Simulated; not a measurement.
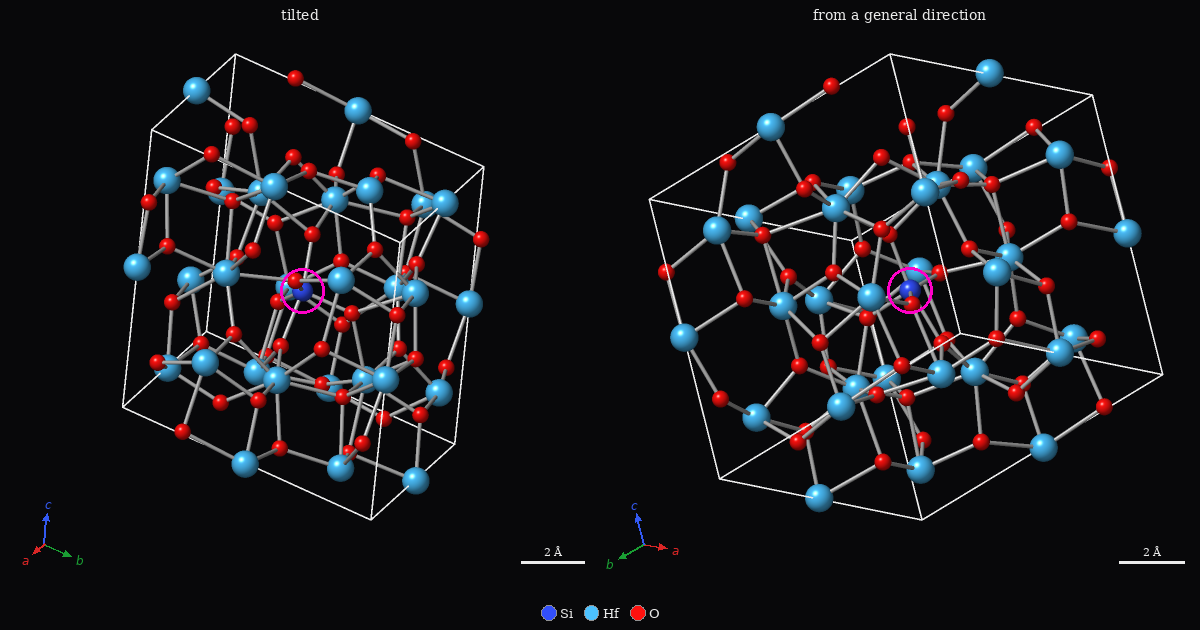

Crystal structure, ball-and-stick style, seen slightly off an axis and from a general direction. The frame is the supercell; atoms at its boundary are shown with their periodic copies. The host is HfO$_{2}$, in a cell of 48 sites, and the cell carries a charge of -1. A ring marks the defect's site.

What imperfection does the supercell contain?

Answer. Silicon on a hafnium site (a substitutional impurity). It is bonded to five O at about 1.7 to 1.9 Å. Some metal-metal contacts may not be counted.

Starting structure: a structure listed in the Materials Project, repeated into a supercell with a point defect put in. Earlier steps of the study, as a rule a relaxation of our own, may have changed the cell and positions, so they can lie some per cent off the listed ones. It was set up as input for a calculation with the program.

The PBE relaxation behind this (48 atoms in its input) was stopped at its time limit after 8.8 min of wall time on 4 threads of AMD EPYC 7B13 (Zen 3), with a peak memory of 4.1 GiB. The machine was shared, and the program was a development build.
